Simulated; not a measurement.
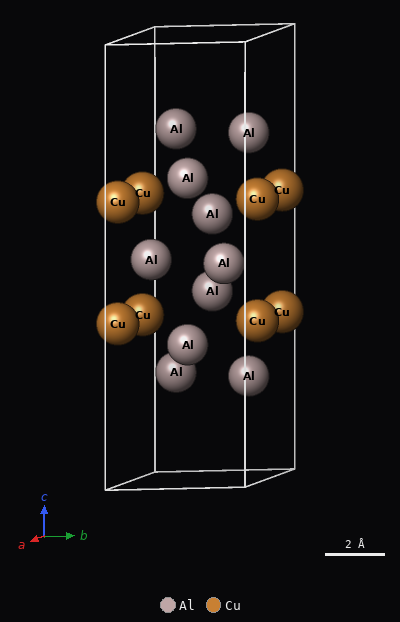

**Figure 1.** The input geometry (spheres-only view of the cell of the calculation, with the vacuum cut short, seen slightly off an axis). An atom can appear more than once, as a periodic image.

**Geometry relaxation, with input and output: Al5Cu2 (part 1 of 2)**

Al5Cu2 (slab, 14 atoms in the cell), computed with DFT PBE+D3(BJ), scalar-relativistic, plane waves, PAW, no spin polarisation.

The structure derives from an entry of the Crystallography Open Database. The input holds or restrains some coordinates. It belongs to a series of runs on one base structure; here: clean slab, lower half held.

## Input
```yaml
crystal:
  lattice:
    - [4.8103827296, 0.0, 0.0]
    - [-2.4051913648, 4.217481682, 0.0]
    - [0.0, 0.0, 25.4349633639]
  atoms:
    - { symbol: Al, position: [0.4082048451, 0.8164096903, 0.3341856593] }
    - { symbol: Al, position: [0.0917951549, 0.1835903097, 0.3341856593] }
    - { symbol: Al, position: [0.75, 0.5, 0.3866509235] }
    - { symbol: Cu, position: [0.75, 0.0, 0.4170928296] }
    - { symbol: Cu, position: [0.25, 0.0, 0.4170928296] }
    - { symbol: Al, position: [0.25, 0.5, 0.4475347358] }
    - { symbol: Al, position: [0.9082048451, 0.8164096903, 0.5] }
    - { symbol: Al, position: [0.5917951549, 0.1835903097, 0.5] }
    - { symbol: Al, position: [0.25, 0.5, 0.5524652642] }
    - { symbol: Cu, position: [0.25, 0.0, 0.5829071704] }
    - { symbol: Cu, position: [0.75, 0.0, 0.5829071704] }
    - { symbol: Al, position: [0.75, 0.5, 0.6133490765] }
    - { symbol: Al, position: [0.4082048451, 0.8164096903, 0.6658143407] }
    - { symbol: Al, position: [0.0917951549, 0.1835903097, 0.6658143407] }
basis:
  ecutwfc: 420
kpoints:
  mp_grid: { grid: [7, 7, 1] }
hamiltonian:
  xc: pbe
  dispersion: d3bj
scf:
  occupations: { method: gaussian, width: 0.1 }
output:
  forces: true
  eigenvalues: true
  write_density: true
  write_potential: true
  elf: true
  volumetric_format: npy
relax:
  adjacent_minimum: "off"
  f_tol: 0.03
  max_steps: 70
  constraints: [{ sites: [0, 1, 2, 3, 4, 5] }]
efield:
  axis: 3
  dipole_correction: true
  ramp_width: 0.04
```

Run on 2 threads of Intel Xeon @ 2.50GHz (Skylake/Cascade Lake), 64 GiB of memory available, shared host.

Launch command:
```bash
dft run input.yaml --threads 2 --pin off --max-ram 5120MiB --backend cpu --events-out ev --progress --plain --runs-dir out
```

## Log
```
Engine: dft, x86_64-unknown-linux-gnu
Pseudopotentials: kind: paw
Pseudopotential: Al, paw, valence charge 3, recommended cutoff 420 eV (normal), Al.paw
Pseudopotential: Cu, paw, valence charge 19, recommended cutoff 420 eV (normal), Cu.paw
Functional definition: PBE
  parameter kappa = 0.804
  parameter beta = 0.06672455060314922
  exchange = pbe_x(kappa = kappa, mu = beta*pi^2/3)
  correlation = pbe_c(beta = beta)
Crystal: 14 atoms, lattice volume = 516.017 Å³
Basis set: ecut = 420 eV, 10023 PW (Γ), exchange–correlation on 72×72×360 points (8 copies of the dense FFT grid, shifted against one another)
Bands: 67, of which v1, the nominal top of the filled ones, is band 53 counted from 1 (52 counted from 0)
Symmetry: 4 space group operations
k-points: 16 of 49
Non-local potential: Al, projectors of the file, l = 0: 2, l = 1: 2, l = 2: 1
Non-local potential: Cu, projectors of the file, l = 0: 3, l = 1: 2, l = 2: 3, l = 3: 1
PAW form: soft (Blöchl's): semilocal exchange-correlation on the pseudo side does not see the compensation charge
PAW one-centre angular grid: Al, 110 points (default); XC on 64 Gauss nodes
PAW one-centre angular grid: Cu, 590 points (default); XC on 64 Gauss nodes
Initial density: superposition of atomic densities (neutral atoms: chi_scale 0, normalization atom), corrected by the library's trained network
Initial wavefunctions: pseudopotential atomic-orbital guess
Functional: x = pbe(κ = 0.804, μ = 0.2195149727645171), c = pbe(β = 0.06672455060314922)
SCF iter   1: F=—  HF=-31879.423489 eV  |F-HF|=—  |Δ(HF+E_count)|=         —  Δρ=2.43e-3  dr2=9.18e-2  ethr=1.77e-3  p=0.000 e·Å  D=1.47e-13 V/Å  ΔV_dip=-0.00 eV  dr2_dipole=3.46e-7  V_vac-E_F(+/−)=4.21/4.21 eV  ⟨swp⟩=9.4  Hψ=5194  notcnv=0  defer=12
efield: sawtooth ramp at fractional position 0.9800 (placed from the atoms, in the widest stretch of the axis that holds none; the zero of the levels goes with the place), width 0.0400; the density the first Hamiltonian is built on has a dipole p = 0.000 e·Å; the dipole correction subtracts the counter field D = 1.47e-13 V/Å, which shifts the + side's vacuum level by -0.00 eV against the − side's; the planar-averaged density in the ramp window peaks in size at 8.4e-6 e/Å³
preconditioner: auto → LDOS  [metal: Δε(μ)=0.025 eV  Ē_g=6.780 eV  σ=0.100 eV  W_gap=0.14  n_scr=82 (ndim 8)  ℏωp=14.1 eV  f_vac=0.522  D(μ)=6.30/eV (n_scr^D=12)  β→1.0]
SCF iter   2: F=—  HF=-31879.436985 eV  |F-HF|=—  |Δ(HF+E_count)|=   1.35e-2  Δρ=4.31e-3  dr2=5.95e-2  ethr=8.66e-5  p=-0.000 e·Å  D=-3.47e-5 V/Å  ΔV_dip=0.00 eV  dr2_dipole=3.03e-7  V_vac-E_F(+/−)=4.37/4.37 eV  ⟨swp⟩=2.1  Hψ=1943  notcnv=0  defer=76
SCF iter   3: F=—  HF=-31879.427998 eV  |F-HF|=—  |Δ(HF+E_count)|=   8.99e-3  Δρ=1.69e-3  dr2=9.91e-3  ethr=5.61e-5  p=-0.000 e·Å  D=-2.08e-5 V/Å  ΔV_dip=0.00 eV  dr2_dipole=1.12e-7  V_vac-E_F(+/−)=4.36/4.36 eV  ⟨swp⟩=2.0  Hψ=1607  notcnv=0  defer=76
SCF iter   4: F=—  HF=-31879.426196 eV  |F-HF|=—  |Δ(HF+E_count)|=   1.80e-3  Δρ=2.56e-4  dr2=5.12e-4  ethr=9.35e-6  p=-0.000 e·Å  D=-8.19e-6 V/Å  ΔV_dip=0.00 eV  dr2_dipole=1.48e-8  V_vac-E_F(+/−)=4.36/4.36 eV  ⟨swp⟩=2.2  Hψ=1606  notcnv=0  defer=76
SCF iter   5: F=—  HF=-31879.426163 eV  |F-HF|=—  |Δ(HF+E_count)|=   3.37e-5  Δρ=5.83e-5  dr2=9.00e-5  ethr=4.83e-7  p=-0.000 e·Å  D=-2.66e-6 V/Å  ΔV_dip=0.00 eV  dr2_dipole=5.67e-10  V_vac-E_F(+/−)=4.36/4.36 eV  ⟨swp⟩=2.5  Hψ=1999  notcnv=0  defer=76
SCF iter   6: F=-31879.426153 eV  HF=-31879.426170 eV  |F-HF|=1.71e-5  |Δ(HF+E_count)|=   7.20e-6  Δρ=5.63e-5  dr2=1.82e-5  ethr=2.12e-8  p=-0.000 e·Å  D=-6.31e-7 V/Å  ΔV_dip=0.00 eV  dr2_dipole=2.90e-11  V_vac-E_F(+/−)=4.36/4.36 eV  ⟨swp⟩=23.7  Hψ=12121  notcnv=0
SCF 1 converged in 6 iterations: F = -31879.426153 eV  dr2 = 1.82e-5
  greatest PAW one-centre occupation: 1.000 electrons in one spin orbital (limit 2), on the Cu atom at site 10 (counted from 0), in its partial waves of l = 0
relax step   1: F+E_penalty+E_count = -31879.42615275 eV  Δ(F+E_penalty+E_count) = +0.000e0 eV  max|allowed force component| = 2.267e-1 eV/Å  Δτ_max = 0.0000 Å  (6 SCF iters, dr2 threshold 2.25e-5 eV, accepted)
Initial density: handed on by an earlier stage of this run
Initial wavefunctions: those handed on with the density
iter 1 solved again at ethr=2.62e-5 eV; its pass at ethr=3.10e-3 eV (dr2=2.77e-2 eV) is discarded
SCF iter   1: F=—  HF=-31879.455928 eV  |F-HF|=—  |Δ(HF+E_count)|=         —  Δρ=1.40e-3  dr2=2.87e-2  ethr=2.62e-5  p=-0.000 e·Å  D=-3.85e-7 V/Å  ΔV_dip=0.00 eV  dr2_dipole=2.55e-3  V_vac-E_F(+/−)=4.35/4.35 eV  ⟨swp⟩=2.0  Hψ=3426  notcnv=0  defer=99
efield: sawtooth ramp at fractional position 0.9800 (handed on by an earlier solve), width 0.0400; the density the first Hamiltonian is built on has a dipole p = -0.000 e·Å; the dipole correction subtracts the counter field D = -3.85e-7 V/Å, which shifts the + side's vacuum level by +0.00 eV against the − side's; the planar-averaged density in the ramp window peaks in size at 5.0e-6 e/Å³
preconditioner: auto → LDOS  [metal: Δε(μ)=0.024 eV  Ē_g=6.737 eV  σ=0.100 eV  W_gap=0.14  n_scr=82 (ndim 8)  ℏωp=14.1 eV  f_vac=0.518  D(μ)=6.50/eV (n_scr^D=18)  β→1.0]
SCF iter   2: F=—  HF=-31879.452154 eV  |F-HF|=—  |Δ(HF+E_count)|=   3.77e-3  Δρ=1.03e-3  dr2=6.85e-3  ethr=2.62e-5  p=-0.001 e·Å  D=-3.29e-4 V/Å  ΔV_dip=0.01 eV  dr2_dipole=4.46e-4  V_vac-E_F(+/−)=4.37/4.36 eV  ⟨swp⟩=2.1  Hψ=1592  notcnv=0  defer=99
SCF iter   3: F=—  HF=-31879.452518 eV  |F-HF|=—  |Δ(HF+E_count)|=   3.64e-4  Δρ=1.39e-3  dr2=6.17e-3  ethr=6.46e-6  p=0.000 e·Å  D=1.72e-4 V/Å  ΔV_dip=-0.00 eV  dr2_dipole=1.12e-4  V_vac-E_F(+/−)=4.36/4.36 eV  ⟨swp⟩=2.0  Hψ=1820  notcnv=0  defer=99
SCF iter   4: F=—  HF=-31879.451373 eV  |F-HF|=—  |Δ(HF+E_count)|=   1.14e-3  Δρ=1.53e-4  dr2=2.77e-4  ethr=5.82e-6  p=0.000 e·Å  D=1.69e-4 V/Å  ΔV_dip=-0.00 eV  dr2_dipole=1.06e-5  V_vac-E_F(+/−)=4.36/4.36 eV  ⟨swp⟩=2.0  Hψ=1344  notcnv=0  defer=99
SCF iter   5: F=—  HF=-31879.451325 eV  |F-HF|=—  |Δ(HF+E_count)|=   4.79e-5  Δρ=5.63e-5  dr2=4.04e-5  ethr=2.61e-7  p=0.000 e·Å  D=1.03e-4 V/Å  ΔV_dip=-0.00 eV  dr2_dipole=6.26e-6  V_vac-E_F(+/−)=4.36/4.36 eV  ⟨swp⟩=2.1  Hψ=1595  notcnv=0  defer=99
iter 6 did not close the SCF: its close was put off until two iterations running show no level that it waits for move by more than its bar (scf_convergence_deferred on its scf_iter line)
SCF iter   6: F=-31879.451322 eV  HF=-31879.451324 eV  |F-HF|=1.63e-6  |Δ(HF+E_count)|=   1.32e-6  Δρ=1.67e-5  dr2=2.17e-6  ethr=3.03e-9  p=0.000 e·Å  D=1.02e-4 V/Å  ΔV_dip=-0.00 eV  dr2_dipole=3.53e-7  V_vac-E_F(+/−)=4.36/4.36 eV  ⟨swp⟩=22.1  Hψ=11281  notcnv=0
SCF iter   7: F=-31879.451323 eV  HF=-31879.451324 eV  |F-HF|=1.41e-6  |Δ(HF+E_count)|=   4.20e-7  Δρ=1.85e-5  dr2=1.29e-6  ethr=2.05e-9  p=0.000 e·Å  D=1.05e-4 V/Å  ΔV_dip=-0.00 eV  dr2_dipole=7.97e-8  V_vac-E_F(+/−)=4.36/4.36 eV  ⟨swp⟩=11.1  Hψ=9035  notcnv=0
SCF 2 converged in 7 iterations: F = -31879.451323 eV  dr2 = 1.29e-6
relax step   2: F+E_penalty+E_count = -31879.45132283 eV  Δ(F+E_penalty+E_count) = -2.517e-2 eV  max|allowed force component| = 1.760e-1 eV/Å  Δτ_max = 0.0598 Å  (7 SCF iters, dr2 threshold 3.21e-6 eV, accepted)
SCF iter   1: F=—  HF=-31879.463855 eV  |F-HF|=—  |Δ(HF+E_count)|=         —  Δρ=8.20e-4  dr2=1.07e-2  ethr=2.02e-4  p=0.000 e·Å  D=1.05e-4 V/Å  ΔV_dip=-0.00 eV  dr2_dipole=2.38e-5  V_vac-E_F(+/−)=4.35/4.35 eV  ⟨swp⟩=3.1  Hψ=2172  notcnv=0  defer=98
efield: sawtooth ramp at fractional position 0.9800 (handed on by an earlier solve), width 0.0400; the density the first Hamiltonian is built on has a dipole p = 0.000 e·Å; the dipole correction subtracts the counter field D = 1.05e-4 V/Å, which shifts the + side's vacuum level by -0.00 eV against the − side's; the planar-averaged density in the ramp window peaks in size at 5.3e-6 e/Å³
preconditioner: auto → LDOS  [metal: Δε(μ)=0.020 eV  Ē_g=6.710 eV  σ=0.100 eV  W_gap=0.11  n_scr=82 (ndim 8)  ℏωp=14.1 eV  f_vac=0.517  D(μ)=6.37/eV (n_scr^D=14)  β→1.0]
SCF iter   2: F=—  HF=-31879.463025 eV  |F-HF|=—  |Δ(HF+E_count)|=   8.29e-4  Δρ=1.24e-3  dr2=6.03e-3  ethr=1.01e-5  p=0.002 e·Å  D=6.84e-4 V/Å  ΔV_dip=-0.02 eV  dr2_dipole=2.98e-4  V_vac-E_F(+/−)=4.35/4.37 eV  ⟨swp⟩=2.3  Hψ=2037  notcnv=0  defer=98
SCF iter   3: F=—  HF=-31879.462816 eV  |F-HF|=—  |Δ(HF+E_count)|=   2.10e-4  Δρ=1.12e-3  dr2=4.26e-3  ethr=5.69e-6  p=0.003 e·Å  D=8.97e-4 V/Å  ΔV_dip=-0.02 eV  dr2_dipole=1.99e-4  V_vac-E_F(+/−)=4.34/4.36 eV  ⟨swp⟩=2.0  Hψ=1711  notcnv=0  defer=98
SCF iter   4: F=—  HF=-31879.462131 eV  |F-HF|=—  |Δ(HF+E_count)|=   6.84e-4  Δρ=3.14e-4  dr2=4.33e-4  ethr=4.01e-6  p=0.003 e·Å  D=9.92e-4 V/Å  ΔV_dip=-0.03 eV  dr2_dipole=5.27e-5  V_vac-E_F(+/−)=4.34/4.36 eV  ⟨swp⟩=2.0  Hψ=1309  notcnv=0  defer=98
SCF iter   5: F=—  HF=-31879.462064 eV  |F-HF|=—  |Δ(HF+E_count)|=   6.77e-5  Δρ=1.32e-4  dr2=7.85e-5  ethr=4.09e-7  p=0.003 e·Å  D=1.01e-3 V/Å  ΔV_dip=-0.03 eV  dr2_dipole=8.87e-6  V_vac-E_F(+/−)=4.34/4.36 eV  ⟨swp⟩=2.0  Hψ=1423  notcnv=0  defer=98
SCF iter   6: F=—  HF=-31879.462056 eV  |F-HF|=—  |Δ(HF+E_count)|=   8.03e-6  Δρ=2.16e-5  dr2=1.97e-6  ethr=7.41e-8  p=0.003 e·Å  D=1.05e-3 V/Å  ΔV_dip=-0.03 eV  dr2_dipole=1.84e-7  V_vac-E_F(+/−)=4.34/4.36 eV  ⟨swp⟩=2.1  Hψ=1555  notcnv=0  defer=98
SCF iter   7: F=-31879.462055 eV  HF=-31879.462056 eV  |F-HF|=4.78e-7  |Δ(HF+E_count)|=   5.28e-8  Δρ=1.22e-5  dr2=5.97e-7  ethr=1.83e-9  p=0.003 e·Å  D=1.06e-3 V/Å  ΔV_dip=-0.03 eV  dr2_dipole=3.41e-8  V_vac-E_F(+/−)=4.34/4.36 eV  ⟨swp⟩=22.4  Hψ=11395  notcnv=0
SCF 3 converged in 7 iterations: F = -31879.462055 eV  dr2 = 5.97e-7
  greatest PAW one-centre occupation: 1.000 electrons in one spin orbital (limit 2), on the Cu atom at site 9 (counted from 0), in its partial waves of l = 0
relax step   3: F+E_penalty+E_count = -31879.46205524 eV  Δ(F+E_penalty+E_count) = -1.073e-2 eV  max|allowed force component| = 3.364e-2 eV/Å  Δτ_max = 0.0715 Å  (7 SCF iters, dr2 threshold 1.94e-6 eV, accepted)
SCF iter   1: F=—  HF=-31879.462891 eV  |F-HF|=—  |Δ(HF+E_count)|=         —  Δρ=3.95e-4  dr2=6.49e-4  ethr=5.83e-6  p=0.003 e·Å  D=1.06e-3 V/Å  ΔV_dip=-0.03 eV  dr2_dipole=4.24e-7  V_vac-E_F(+/−)=4.34/4.36 eV  ⟨swp⟩=2.8  Hψ=2137  notcnv=0  defer=93
efield: sawtooth ramp at fractional position 0.9800 (handed on by an earlier solve), width 0.0400; the density the first Hamiltonian is built on has a dipole p = 0.003 e·Å; the dipole correction subtracts the counter field D = 1.06e-3 V/Å, which shifts the + side's vacuum level by -0.03 eV against the − side's; the planar-averaged density in the ramp window peaks in size at 5.5e-6 e/Å³
preconditioner: auto → LDOS  [metal: Δε(μ)=0.021 eV  Ē_g=6.710 eV  σ=0.100 eV  W_gap=0.12  n_scr=82 (ndim 8)  ℏωp=14.1 eV  f_vac=0.517  D(μ)=6.48/eV (n_scr^D=18)  β→1.0]
SCF iter   2: F=—  HF=-31879.462690 eV  |F-HF|=—  |Δ(HF+E_count)|=   2.01e-4  Δρ=1.69e-4  dr2=3.43e-4  ethr=6.12e-7  p=0.003 e·Å  D=1.21e-3 V/Å  ΔV_dip=-0.03 eV  dr2_dipole=1.24e-5  V_vac-E_F(+/−)=4.33/4.36 eV  ⟨swp⟩=3.1  Hψ=2307  notcnv=0  defer=93
SCF iter   3: F=—  HF=-31879.462653 eV  |F-HF|=—  |Δ(HF+E_count)|=   3.74e-5  Δρ=9.56e-5  dr2=3.29e-5  ethr=3.24e-7  p=0.003 e·Å  D=1.12e-3 V/Å  ΔV_dip=-0.03 eV  dr2_dipole=8.91e-11  V_vac-E_F(+/−)=4.33/4.36 eV  ⟨swp⟩=2.0  Hψ=1566  notcnv=0  defer=93
SCF iter   4: F=—  HF=-31879.462616 eV  |F-HF|=—  |Δ(HF+E_count)|=   3.71e-5  Δρ=9.44e-5  dr2=2.82e-5  ethr=3.10e-8  p=0.003 e·Å  D=1.13e-3 V/Å  ΔV_dip=-0.03 eV  dr2_dipole=7.43e-9  V_vac-E_F(+/−)=4.33/4.36 eV  ⟨swp⟩=2.5  Hψ=1801  notcnv=0  defer=93
SCF iter   5: F=—  HF=-31879.462612 eV  |F-HF|=—  |Δ(HF+E_count)|=   3.43e-6  Δρ=4.25e-5  dr2=5.76e-6  ethr=2.66e-8  p=0.003 e·Å  D=1.14e-3 V/Å  ΔV_dip=-0.03 eV  dr2_dipole=1.98e-8  V_vac-E_F(+/−)=4.33/4.36 eV  ⟨swp⟩=2.1  Hψ=1240  notcnv=0  defer=93
SCF iter   6: F=—  HF=-31879.462612 eV  |F-HF|=—  |Δ(HF+E_count)|=   4.50e-7  Δρ=1.18e-5  dr2=4.76e-7  ethr=5.44e-9  p=0.003 e·Å  D=1.14e-3 V/Å  ΔV_dip=-0.03 eV  dr2_dipole=1.90e-9  V_vac-E_F(+/−)=4.33/4.36 eV  ⟨swp⟩=2.1  Hψ=1460  notcnv=0  defer=93
SCF iter   7: F=-31879.462612 eV  HF=-31879.462612 eV  |F-HF|=1.35e-8  |Δ(HF+E_count)|=   1.75e-8  Δρ=3.01e-6  dr2=3.66e-8  ethr=9.43e-11  p=0.003 e·Å  D=1.14e-3 V/Å  ΔV_dip=-0.03 eV  dr2_dipole=2.20e-9  V_vac-E_F(+/−)=4.33/4.36 eV  ⟨swp⟩=18.3  Hψ=9707  notcnv=0
SCF 4 converged in 7 iterations: F = -31879.462612 eV  dr2 = 3.66e-8
relax step   4: F+E_penalty+E_count = -31879.46261169 eV  Δ(F+E_penalty+E_count) = -5.564e-4 eV  max|allowed force component| = 9.691e-3 eV/Å  Δτ_max = 0.0166 Å  (7 SCF iters, accepted)
```

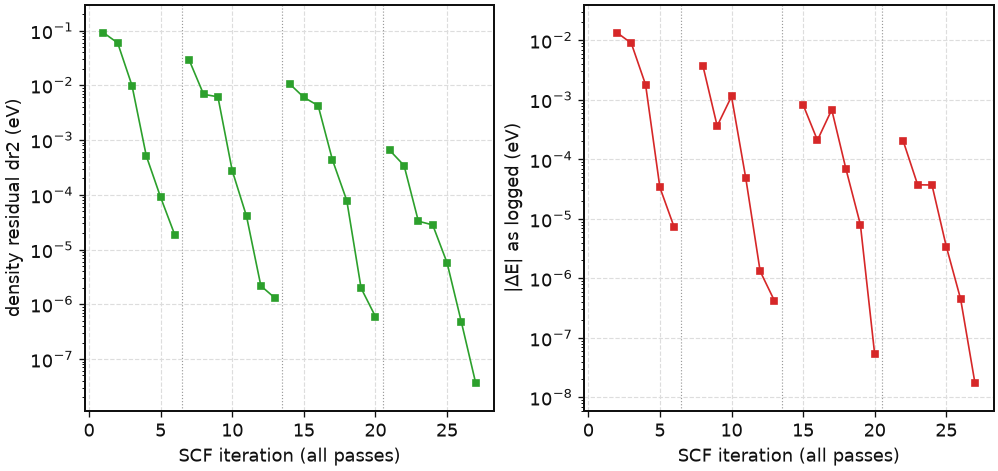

**Figure 2.** Convergence of the self-consistent field: density residual dr2 and size of the energy change against the SCF iteration. The dotted lines part the SCF passes of the relaxation: geometry steps, rejected trials and re-solves on a re-selected basis. The passes take 6, 7, 7 and 7 iterations.

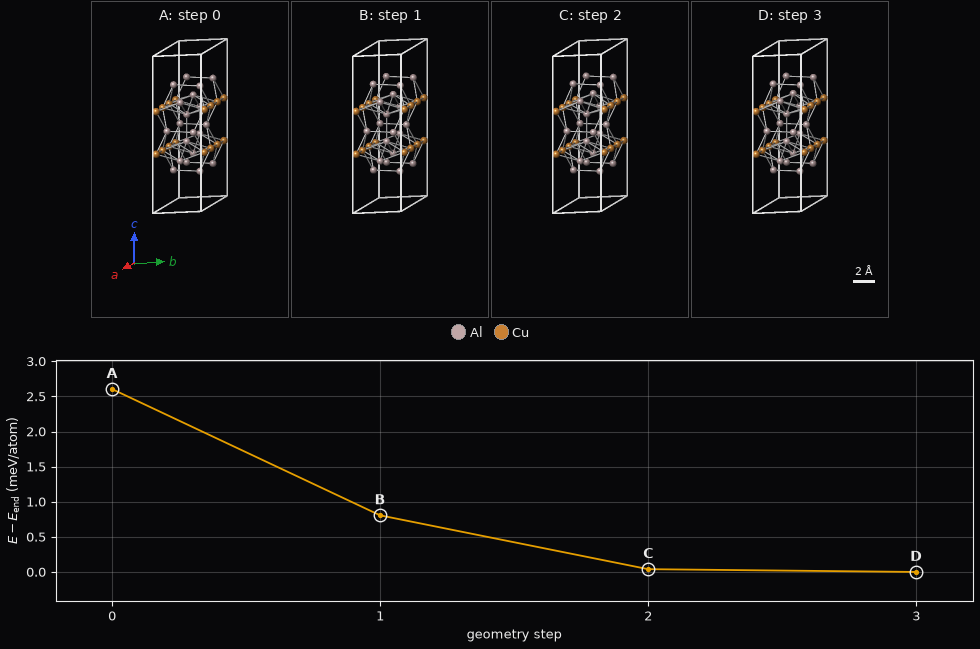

**Figure 3.** Frames of the restrained relaxation (ball-and-stick view of the 2 × 1 repeat of the cell, with the vacuum cut short, seen slightly off an axis) above the curves, on which the letters mark them (the first geometry is step 0 here and step 1 in the log).

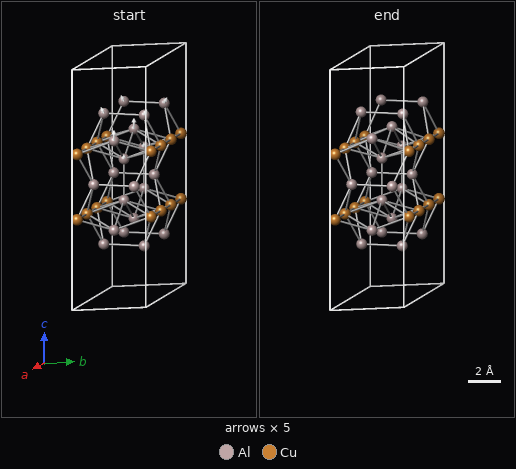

**Figure 4.** Before (left) and after (right) the restrained relaxation, at one scale (ball-and-stick view of the 2 × 1 repeat of the cell, with the vacuum cut short, seen slightly off an axis). The white arrows give the displacements, magnified 5 times. Al12 moves most: 0.15 Å. By element the largest moves are Al 0.15 Å, Cu 0.01 Å. The cell doesn't change. Among the contacts that change: Al13–Al14 2.669 → 2.748 Å, Al6–Al9 2.669 → 2.728 Å, Cu10–Al13 2.548 → 2.599 Å, Al9–Al12 2.861 → 2.909 Å. Among the angles that change: Cu10–Al12–Cu10 144.6° → 138.7°, Cu10–Al12–Cu11 111.7° → 108.7°, Al9–Al12–Al9 114.4° → 111.6°. After 3 geometry steps the energy has fallen by 2.6 meV per atom. Largest force component left free by the constraints: 0.23 eV/Å at the start, 0.0097 eV/Å at the end. (Atoms are counted from 1 in the order of the input.)
